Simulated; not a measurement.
# VO2: magnetic states

Aim: for VO2, compare magnetic states.

The COD entry's cell or inner coordinates are ideal or old and differ from later refinements, so a difference from it is no clean test against experiment.

Program: an electronic-structure code. Level of theory: DFT PBEsol+U, scalar-relativistic, plane waves, PAW. These are calculated values, not measurements.

**1. Starting point**

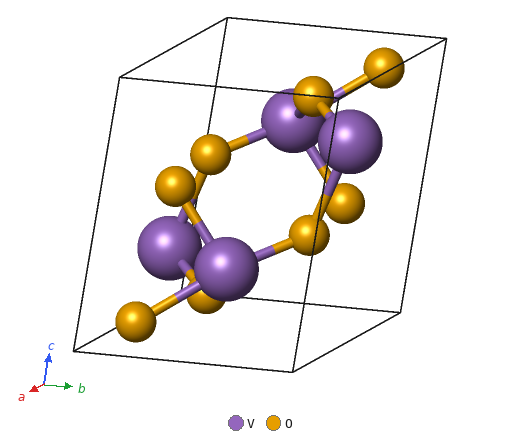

The starting structure, seen slightly off an axis (vanadium purple, oxygen amber).

Coordinates:

```xyz
12
Lattice="5.3560 0.0000 0.0000 0.0000 4.5254 0.0000 -2.2935 0.0000 4.8693" Properties=species:S:1:pos:R:3 pbc="T T T"
V     0.7923    0.0914    1.0344
V     3.4170    2.3541    1.4002
V     2.2702    4.4340    3.8349
V    -0.3544    2.1713    3.4691
O    -1.5027    3.5651    4.3765
O     3.4186    1.3024    2.9274
O     4.5653    0.9603    0.4928
O    -0.3560    3.2230    1.9419
O     1.9350    1.3259    0.5064
O     2.2743    3.5886    1.9282
O     1.1276    3.1995    4.3629
O     0.7882    0.9368    2.9410
```

The structure rests on an entry of the Crystallography Open Database; cell or positions may have been set otherwise for this series.

**2. Single point: VO2, no spin**

Input file input.yaml:

```yaml
crystal:
  lattice:
    - [5.3560223591, 0.0, 0.0]
    - [0.0, 4.525392, 0.0]
    - [-2.2934670346, 0.0, 4.8692806705]
  atoms:
    - { symbol: V, position: [0.2389, 0.02019, 0.21244] }
    - { symbol: V, position: [0.7611, 0.52019, 0.28756] }
    - { symbol: V, position: [0.7611, 0.97981, 0.78756] }
    - { symbol: V, position: [0.2389, 0.47981, 0.71244] }
    - { symbol: O, position: [0.1043, 0.7878, 0.8988] }
    - { symbol: O, position: [0.8957, 0.2878, 0.6012] }
    - { symbol: O, position: [0.8957, 0.2122, 0.1012] }
    - { symbol: O, position: [0.1043, 0.7122, 0.3988] }
    - { symbol: O, position: [0.4058, 0.293, 0.104] }
    - { symbol: O, position: [0.5942, 0.793, 0.396] }
    - { symbol: O, position: [0.5942, 0.707, 0.896] }
    - { symbol: O, position: [0.4058, 0.207, 0.604] }
scf:
  occupations: { method: gaussian, width: 0.02 }
output:
  write_density: true
  write_potential: true
  elf: true
  volumetric_format: npy
hamiltonian:
  hubbard: { sites: [{ species: V, l: d, u_eff: 2.0 }] }
  xc: pbesol
kpoints:
  mp_grid: { grid: [6, 6, 6] }
```

Command:

```sh
$ dft run input.yaml --threads 4 --pin off --max-ram 8192MiB --backend cpu --events-out ev --progress --plain --runs-dir out
```

The log of the run:

```text
Warning: RAYON_NUM_THREADS=4 ignored (pool sized by the plan → 4); use --threads N
V: projections on atomic orbitals take those of the free atom [Ne] 3s2 3p6 3d3 4s2, of charge +0.00 (hamiltonian.pseudopotentials.projection_atoms); the dataset's partial waves leave at most 5.8e-7 of an orbital's norm unspanned inside its sphere
O: projections on atomic orbitals take those of the free atom [He] 2s2 2p4, of charge +0.00 (hamiltonian.pseudopotentials.projection_atoms); the dataset's partial waves leave at most 1.9e-8 of an orbital's norm unspanned inside its sphere
Engine: dft, aarch64-unknown-linux-gnu
Pseudopotentials: kind: paw
Pseudopotential: V, paw, valence charge 13, recommended cutoff 420 eV (normal), V.paw
Pseudopotential: O, paw, valence charge 6, recommended cutoff 420 eV (normal), O.paw
Functional definition: PBEsol
  exchange = pbesol_x
  correlation = pbesol_c
Crystal: 12 atoms, lattice volume = 118.022 Å³
Basis set: ecut = 420 eV, 2313 PW (Γ)
Bands: 62, of which v1, the nominal top of the filled ones, is band 50 counted from 1 (49 counted from 0)
Symmetry: 4 space group operations
Space group: P21/c (ITA 14), of the structure as read, at distance tolerance 4.9e-5 Å
k-points: 80 of 216
Non-local potential: V, projectors of the file, l = 0: 3, l = 1: 2, l = 2: 3, l = 3: 1
Non-local potential: O, projectors of the file, l = 0: 2, l = 1: 2, l = 2: 1
PAW form: soft (Blöchl's): semilocal exchange-correlation on the pseudo side does not see the compensation charge
PAW frozen core: V, regenerated for the run's functional, and the local potential with it (the file was generated under x = pbe(κ = 0.804, μ = 0.2195149727645171), c = pbe(β = 0.06672455060314922))
PAW frozen core: O, regenerated for the run's functional, and the local potential with it (the file was generated under x = pbe(κ = 0.804, μ = 0.2195149727645171), c = pbe(β = 0.06672455060314922))
PAW one-centre angular grid: V, 590 points (default); XC on 64 Gauss nodes
PAW one-centre angular grid: O, 110 points (default); XC on 64 Gauss nodes
Initial density: superposition of atomic densities (chi_scale 0.1, normalization cell, long waves of neutral atoms under a Hubbard term (reshape's long-wave potential 0.02 eV rms, cloud 2.19 Å wide))
Initial wavefunctions: pseudopotential atomic-orbital guess
Functional: x = pbesol(κ = 0.804, μ = 0.12345679012345678), c = pbesol(β = 0.046)
SCF iter   1: F=—  HF=-16028.180981 eV  |F-HF|=—  |Δ(HF+E_count)|=         —  Δρ=6.74e-2  dr2=4.81e0  ethr=3.10e-3  ⟨swp⟩=5.7  Hψ=16048  notcnv=0  defer=1
preconditioner: auto → Resta (q_TF=auto, 2.654 Å⁻¹)  ε∞=11.0  [insulator: Δε(μ)=0.075 eV  Ē_g=8.912 eV  σ=0.020 eV  W_gap=0.99  n_scr=34 (ndim 8)  ℏωp=28.2 eV  f_vac=0.000  D(μ)=0.03/eV (n_scr^D=0)  ε∞_Penn≈11.0]
SCF iter   2: F=—  HF=-16027.861225 eV  |F-HF|=—  |Δ(HF+E_count)|=   3.20e-1  Δρ=4.42e-2  dr2=1.82e0  ethr=3.10e-3  ⟨swp⟩=2.0  Hψ=6447  notcnv=0  defer=433
SCF iter   3: F=—  HF=-16027.827499 eV  |F-HF|=—  |Δ(HF+E_count)|=   3.37e-2  Δρ=3.17e-2  dr2=1.17e0  ethr=1.82e-3  ⟨swp⟩=2.4  Hψ=7847  notcnv=0  defer=433
SCF iter   4: F=—  HF=-16027.689777 eV  |F-HF|=—  |Δ(HF+E_count)|=   1.38e-1  Δρ=6.74e-3  dr2=4.77e-2  ethr=1.17e-3  ⟨swp⟩=2.0  Hψ=6394  notcnv=0  defer=446
SCF iter   5: F=—  HF=-16027.701095 eV  |F-HF|=—  |Δ(HF+E_count)|=   1.13e-2  Δρ=4.55e-3  dr2=2.38e-2  ethr=4.77e-5  ⟨swp⟩=2.0  Hψ=7497  notcnv=0  defer=446
SCF iter   6: F=—  HF=-16027.699279 eV  |F-HF|=—  |Δ(HF+E_count)|=   1.82e-3  Δρ=1.35e-3  dr2=2.26e-3  ethr=2.38e-5  ⟨swp⟩=2.0  Hψ=7131  notcnv=0  defer=446
SCF iter   7: F=—  HF=-16027.700100 eV  |F-HF|=—  |Δ(HF+E_count)|=   8.22e-4  Δρ=6.38e-4  dr2=5.86e-4  ethr=2.26e-6  ⟨swp⟩=2.0  Hψ=6233  notcnv=0  defer=446
SCF iter   8: F=—  HF=-16027.700149 eV  |F-HF|=—  |Δ(HF+E_count)|=   4.84e-5  Δρ=1.38e-4  dr2=1.98e-5  ethr=5.86e-7  ⟨swp⟩=2.0  Hψ=6584  notcnv=0  defer=446
SCF iter   9: F=—  HF=-16027.700156 eV  |F-HF|=—  |Δ(HF+E_count)|=   6.91e-6  Δρ=3.71e-5  dr2=1.54e-6  ethr=1.98e-8  ⟨swp⟩=2.2  Hψ=6978  notcnv=0  defer=446
SCF iter  10: F=-16027.700156 eV  HF=-16027.700156 eV  |F-HF|=2.67e-8  |Δ(HF+E_count)|=   4.84e-8  Δρ=7.75e-6  dr2=5.87e-8  ethr=1.00e-10  ⟨swp⟩=7.2  Hψ=16314  notcnv=0
SCF 1 converged in 10 iterations: F = -16027.700156 eV  dr2 = 5.87e-8
SCF converged after 10 iterations
Free energy (F): -16027.700156 eV
Harris-Foulkes:  -16027.700156 eV  (|F-HF|=2.67e-8)
Internal energy: -16027.700156 eV  (E = F + TS)
E sigma→0 (E₀):  -16027.700156 eV
Fermi energy:    11.052110 eV
--- Per-component energies (eV) ---
  E_band       = -895.525689
  E_kinetic    = 2735.709112
  E_local      = -7121.843574  (includes V_loc(G=0)·N_el)
  E_nonlocal   = 190.059963
  E_hartree    = 2876.530491
  E_xc         = -1098.731272
  E_vxc        = -1404.810321  (∫ρ·V_xc dr)
  E_hubbard    = 8.259375  (on-site DFT+U / exact-exchange correction)
  E_vhub       = 3.398769  (the Hubbard potential's part of the band-sum identity)
  E_paw        = -5550.001310  (= ΣΔE_a)
  E_vpaw       = -1051.113435  (= ΣTr[D̂ρ^β])
  E_aug_tail   = 0.020604  (compensation charges beyond the density's cutoff)
  E_ewald      = -8068.584564
  E_core_change = 0.881020  (= ΣΔE_core)
  E_smearing   = -0.000000  (= −TS)
  E_closure    = 0.000000  (closes the sum)
  Σ components = -16027.700156   (vs F -16027.700156, Δ=0.00e0)
--- Band table (eV; the first three rows and the last of 80) ---
  k-point 0: bands = ["-54.5616", "-54.5513", "-54.5078", "-54.5076", "-28.9215", "-28.9188", "-28.9047", "-28.8884", "-28.6359", "-28.6191", "-28.2403", "-28.2181", "-28.1907", "-28.1905", "-28.1071", "-28.1066", "-9.0117", "-7.6742", "-7.6530", "-7.4315", "-7.1335", "-7.1252", "-7.0687", "-7.0512", "3.2942", "3.9916", "4.0382", "4.0793", "4.1645", "4.8374", "4.8858", "5.6740", "5.6959", "5.9333", "6.1050", "6.6015", "6.6627", "6.7139", "6.8433", "7.1502", "7.3453", "7.3562", "7.9696", "8.2511", "8.4153", "8.5282", "8.7600", "9.5992", "10.3705", "10.4323", "11.2587", "11.3358", "11.6069", "11.6271", "11.9183", "12.1904", "12.3799", "12.7945", "12.9372", "13.1520", "13.5557", "13.8274"]
  k-point 1: bands = ["-54.5600", "-54.5510", "-54.5087", "-54.5087", "-28.9204", "-28.9177", "-28.9037", "-28.8896", "-28.6224", "-28.6085", "-28.2517", "-28.2316", "-28.1898", "-28.1894", "-28.1095", "-28.1091", "-8.9200", "-7.7296", "-7.6228", "-7.4097", "-7.2105", "-7.1449", "-7.0810", "-7.0654", "3.4282", "4.0623", "4.2155", "4.2719", "4.2956", "4.7431", "4.8324", "5.5776", "5.6407", "5.8397", "6.1127", "6.3677", "6.6431", "6.8747", "6.8840", "6.9838", "7.2798", "7.4939", "7.7802", "8.1827", "8.2922", "8.4508", "8.6007", "9.4916", "10.5263", "10.5516", "11.2488", "11.3351", "11.7179", "11.7278", "11.9088", "12.2758", "12.3743", "12.7618", "12.9213", "13.2714", "13.5219", "13.8569"]
  k-point 2: bands = ["-54.5562", "-54.5507", "-54.5109", "-54.5108", "-28.9177", "-28.9156", "-28.9013", "-28.8930", "-28.5917", "-28.5845", "-28.2769", "-28.2646", "-28.1862", "-28.1858", "-28.1147", "-28.1144", "-8.6642", "-7.9466", "-7.5405", "-7.3522", "-7.3268", "-7.1992", "-7.1128", "-7.1107", "3.7885", "4.2354", "4.5292", "4.5551", "4.6217", "4.8032", "4.8878", "5.3060", "5.3637", "5.8090", "5.8928", "6.2464", "6.3368", "6.8540", "6.8785", "7.0440", "7.0837", "7.1496", "7.7153", "8.0235", "8.1042", "8.3001", "8.6294", "9.2233", "10.7481", "10.8401", "11.2550", "11.3166", "11.8425", "11.9090", "12.0363", "12.2629", "12.4125", "12.6953", "12.9321", "13.2695", "13.6997", "14.0149"]
  k-point 79: bands = ["-54.5561", "-54.5561", "-54.5077", "-54.5077", "-28.9225", "-28.9225", "-28.8966", "-28.8966", "-28.6273", "-28.6273", "-28.2288", "-28.2288", "-28.1915", "-28.1915", "-28.1067", "-28.1067", "-8.1379", "-8.1379", "-7.6867", "-7.6867", "-7.2172", "-7.2172", "-7.1093", "-7.1093", "3.6371", "3.6371", "4.0971", "4.0971", "4.7514", "4.7514", "5.6561", "5.6561", "5.8724", "5.8724", "6.5681", "6.5681", "6.7685", "6.7685", "7.0949", "7.0949", "7.1846", "7.1846", "7.8851", "7.8851", "8.0395", "8.0395", "8.3167", "8.3167", "10.3670", "10.3670", "11.1607", "11.1607", "11.7441", "11.7441", "12.2928", "12.2928", "12.7784", "12.7784", "13.0363", "13.0363", "13.8008", "13.8008"]
Occupation matrices written to <dir>
```

Run time: 15 s. Hardware: 4 threads of Arm Neoverse V1, shared host; peak memory 0.94 GiB.

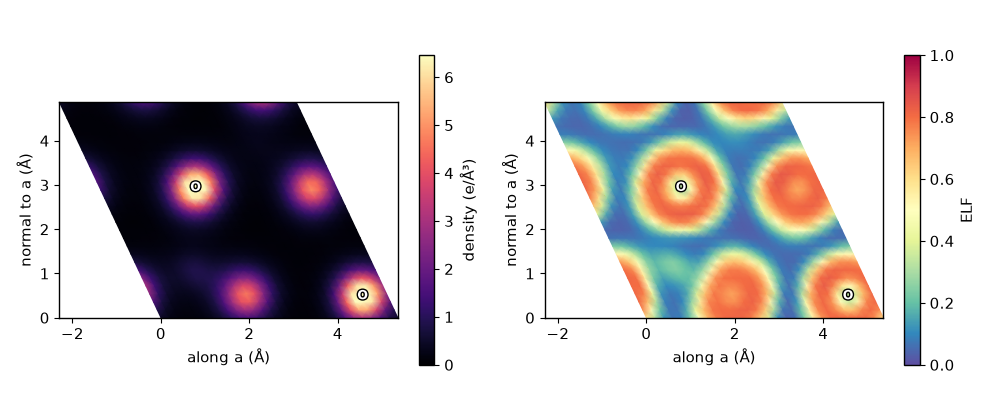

Density (left) and ELF (right) in a lattice plane of the grid's cell (edges 5.36 and 5.38 Å, at 0.207 of the third edge), which holds O. Only atoms in the plane are labelled; the density scale stops at 6.46 e/Å³. Both are smooth fields of the valence electrons: close to the nuclei they are not physical.

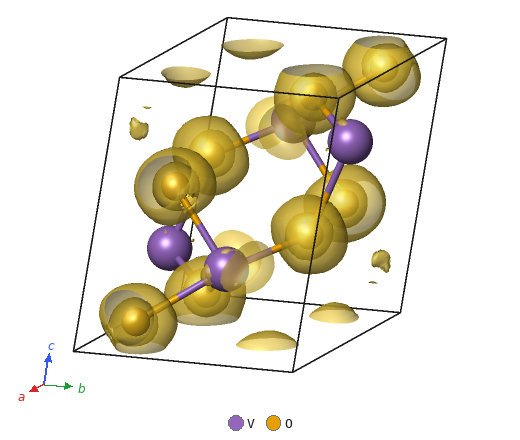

Surface of ELF = 0.78, drawn in one cell.

Maxima of ELF outside the ion cores: 0.85 in the shell around O, 0.6 Å from O; 0.84 on the O–V line, 0.7 Å from O; 0.84 beside O, off the lines to its neighbours, 0.6 Å from O.

**3. Single point: moments ++−−**

Edit input.yaml of step 2 so:

```diff
@@ -6,6 +6,6 @@
   atoms:
-    - { symbol: V, position: [0.2389, 0.02019, 0.21244] }
-    - { symbol: V, position: [0.7611, 0.52019, 0.28756] }
-    - { symbol: V, position: [0.7611, 0.97981, 0.78756] }
-    - { symbol: V, position: [0.2389, 0.47981, 0.71244] }
+    - { symbol: V, position: [0.2389, 0.02019, 0.21244], spin: 1.0 }
+    - { symbol: V, position: [0.7611, 0.52019, 0.28756], spin: 1.0 }
+    - { symbol: V, position: [0.7611, 0.97981, 0.78756], spin: -1.0 }
+    - { symbol: V, position: [0.2389, 0.47981, 0.71244], spin: -1.0 }
     - { symbol: O, position: [0.1043, 0.7878, 0.8988] }
@@ -18,2 +18,4 @@
     - { symbol: O, position: [0.4058, 0.207, 0.604] }
+magnetization:
+  spin_polarized: true
 scf:
@@ -21,6 +23,3 @@
 output:
-  write_density: true
-  write_potential: true
-  elf: true
-  volumetric_format: npy
+  populations: true
 hamiltonian:
```

Command:

```sh
$ dft run input.yaml --threads 4 --pin off --max-ram 8192MiB --backend cpu --events-out ev --progress --plain --runs-dir out
```

The log of the run, shortened:

```text
Warning: RAYON_NUM_THREADS=4 ignored (pool sized by the plan → 4); use --threads N
V: projections on atomic orbitals take those of the free atom [Ne] 3s2 3p6 3d3 4s2, of charge +0.00 (hamiltonian.pseudopotentials.projection_atoms); the dataset's partial waves leave at most 5.8e-7 of an orbital's norm unspanned inside its sphere
O: projections on atomic orbitals take those of the free atom [He] 2s2 2p4, of charge +0.00 (hamiltonian.pseudopotentials.projection_atoms); the dataset's partial waves leave at most 1.9e-8 of an orbital's norm unspanned inside its sphere
[...]
[... 4 set-up lines as earlier in the session ...]
[...]
Crystal: 12 atoms, lattice volume = 118.022 Å³
Basis set: ecut = 420 eV, 2313 PW (Γ)
[...]
SCF converged after 18 iterations
Magnetization: 0.0000 μB (50.0000 up, 50.0000 down)
Absolute magnetization: 3.8493 μB (∫|ρ↑−ρ↓|, with the PAW one-centre terms)
Spin contamination: 1.5788 ħ² per cell (⟨S²⟩ above its minimum at these occupations)
[...]
Free energy (F): -16028.481058 eV
[...]
E sigma→0 (E₀):  -16028.481058 eV
Fermi energy:    10.761301 eV
[...]
--- Band table (eV; the first three rows and the last of 160) ---
[...]
Occupation matrices written to <dir>
--- Löwdin populations: 12 sites ---
  site symbol       q [e]    m [muB]
     0      V     11.6279     0.8801
     1      V     11.6279     0.8801
     2      V     11.6279    -0.8801
     3      V     11.6279    -0.8801
     4      O      6.6465     0.0101
     5      O      6.6465     0.0101
     6      O      6.6465    -0.0101
     7      O      6.6465    -0.0101
     8      O      6.6353    -0.0532
     9      O      6.6353    -0.0532
    10      O      6.6353     0.0532
    11      O      6.6353     0.0532
  spilling = 0.003614 (of n_electrons = 100.000000)
```

Wall time 4.1 min (4 threads of Arm Neoverse V1, shared host); peak memory 4.4 GiB.

Site by site:

```
atom  moment in the atom's sphere (μB)  Löwdin electrons
  V1                              0.63             11.63
  V2                              0.63             11.63
  V3                             -0.63             11.63
  V4                             -0.63             11.63
  O5                              0.01              6.65
  O6                              0.01              6.65
  O7                             -0.01              6.65
  O8                             -0.01              6.65
  O9                             -0.04              6.64
 O10                             -0.04              6.64
 O11                              0.04              6.64
 O12                              0.04              6.64
```

The Löwdin counts miss 0.36 of the 100 electrons, which the atomic orbitals do not span, so they are no charges.

**4. Single point: moments ++++**

Edit input.yaml of step 3 so:

```diff
@@ -8,4 +8,4 @@
     - { symbol: V, position: [0.7611, 0.52019, 0.28756], spin: 1.0 }
-    - { symbol: V, position: [0.7611, 0.97981, 0.78756], spin: -1.0 }
-    - { symbol: V, position: [0.2389, 0.47981, 0.71244], spin: -1.0 }
+    - { symbol: V, position: [0.7611, 0.97981, 0.78756], spin: 1.0 }
+    - { symbol: V, position: [0.2389, 0.47981, 0.71244], spin: 1.0 }
     - { symbol: O, position: [0.1043, 0.7878, 0.8988] }
```

Command:

```sh
$ dft run input.yaml --threads 4 --pin off --max-ram 8192MiB --backend cpu --events-out ev --progress --plain --runs-dir out
```

The log of the run, shortened:

```text
Warning: RAYON_NUM_THREADS=4 ignored (pool sized by the plan → 4); use --threads N
V: projections on atomic orbitals take those of the free atom [Ne] 3s2 3p6 3d3 4s2, of charge +0.00 (hamiltonian.pseudopotentials.projection_atoms); the dataset's partial waves leave at most 5.8e-7 of an orbital's norm unspanned inside its sphere
O: projections on atomic orbitals take those of the free atom [He] 2s2 2p4, of charge +0.00 (hamiltonian.pseudopotentials.projection_atoms); the dataset's partial waves leave at most 1.9e-8 of an orbital's norm unspanned inside its sphere
[...]
[... 4 set-up lines as earlier in the session ...]
[...]
Crystal: 12 atoms, lattice volume = 118.022 Å³
Basis set: ecut = 420 eV, 2313 PW (Γ)
[...]
SCF converged after 18 iterations
Magnetization: 4.0000 μB (52.0000 up, 48.0000 down)
Absolute magnetization: 5.5790 μB (∫|ρ↑−ρ↓|, with the PAW one-centre terms)
Spin contamination: 0.1721 ħ² per cell (⟨S²⟩ above its minimum at these occupations)
[...]
Free energy (F): -16028.242077 eV
[...]
E sigma→0 (E₀):  -16028.241694 eV
Entropy (-TS):   -0.000767 eV (-0.064 meV/atom)
Fermi energy:    11.002635 eV
[...]
--- Band table (eV; the first three rows and the last of 160) ---
[...]
Occupation matrices written to <dir>
--- Löwdin populations: 12 sites ---
  site symbol       q [e]    m [muB]
     0      V     11.6496     1.2108
     1      V     11.6496     1.2108
     2      V     11.6496     1.2108
     3      V     11.6496     1.2108
     4      O      6.6292    -0.1081
     5      O      6.6292    -0.1081
     6      O      6.6292    -0.1081
     7      O      6.6292    -0.1081
     8      O      6.6314    -0.1139
     9      O      6.6314    -0.1139
    10      O      6.6314    -0.1139
    11      O      6.6314    -0.1139
  spilling = 0.003590 (of n_electrons = 100.000000)
```

It took 6 min on 4 threads of Arm Neoverse V1, shared host; peak memory 4 GiB.

Site by site:

```
atom  moment in the atom's sphere (μB)  Löwdin electrons
  V1                              0.82             11.65
  V2                              0.82             11.65
  V3                              0.82             11.65
  V4                              0.82             11.65
  O5                             -0.09              6.63
  O6                             -0.09              6.63
  O7                             -0.09              6.63
  O8                             -0.09              6.63
  O9                             -0.09              6.63
 O10                             -0.09              6.63
 O11                             -0.09              6.63
 O12                             -0.09              6.63
```

The Löwdin counts miss 0.36 of the 100 electrons, which the atomic orbitals do not span, so they are no charges.

(Continued in part 2 of 2.)
